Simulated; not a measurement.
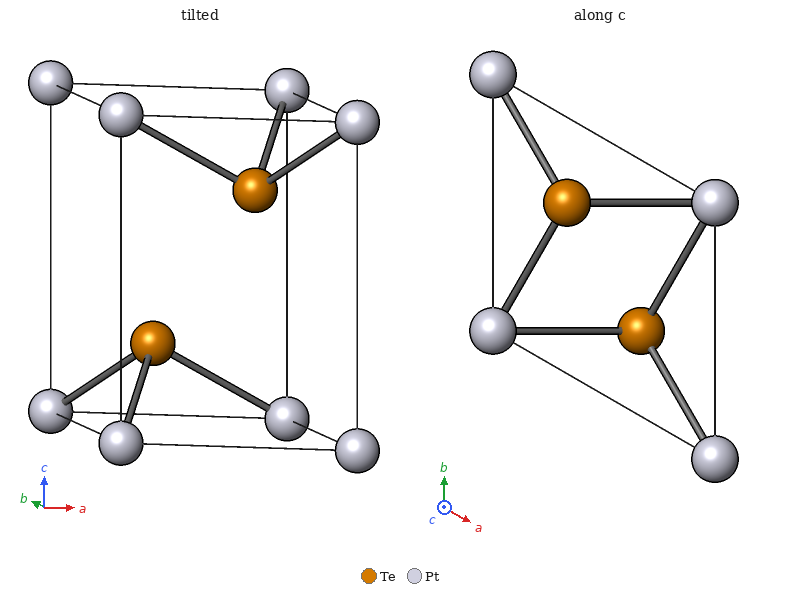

The figure gives a ball-and-stick picture of the atoms, viewed slightly off an axis and along the c axis. The lines enclose the conventional unit cell; boundary atoms appear with their images. Cell: a = 4.05 Å, b = 4.05 Å, c = 5.53 Å, α = 90.00°, β = 90.00°, γ = 120.00°.

It goes back to a structure as deposited in the Crystallography Open Database. Earlier steps of the study, as a rule a relaxation of our own, may have changed the cell and positions, so they can lie some per cent off the listed ones. It went into a calculation with the program.

Notes on the structure:

The formula is Te2Pt. The symmetry is that of P-3m1 (No. 164), on a primitive hexagonal lattice. Prototype: cadmium iodide (CdI₂, 1T) type. One cell contains 2 Te, 1 Pt, 3 atoms in all. Each Te atom is coordinated by three Pt in a trigonal pyramidal arrangement at about 2.7 Å. Pt bonds to six Te in a distorted octahedral arrangement at about 2.7 Å. The contacts within bonding distance build Te2Pt layers parallel to (001).

The numbers come from an electronic-structure code, DFT r2SCAN, scalar-relativistic, plane waves, PAW, using plane-wave cutoff 500 eV, 10×10×6 k-mesh, Gaussian smearing of 0.05 eV, no spin polarisation.

How large a gap does the method give, if there is one?

No gap: in this calculation bands cross the Fermi level.

What does a Bader analysis give?

Te +0.21 e; Pt -0.43 e.

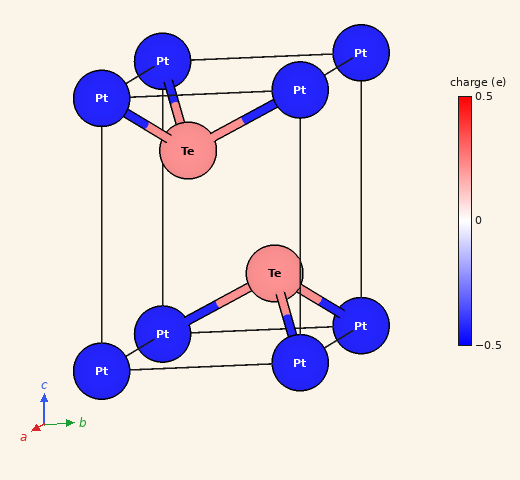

The atoms coloured by those charges. The run's cell of 3 atoms is drawn.

Is the structure in equilibrium?

Yes. All forces vanish to within 0.01 eV/Å. The pressure is 0.0 GPa, close to zero.

The r2SCAN single point behind this (3 atoms in its input) took 9.3 s (wall time) on 4 threads of AMD EPYC 9R45 (Zen 5), with a peak memory of 0.88 GiB. Launch command: `dft run input.yaml --threads 4 --pin off --max-ram 7168MiB --backend cpu --events-out ev --progress --plain --runs-dir out`. The host was shared, so the time is rough. The program was a development build.
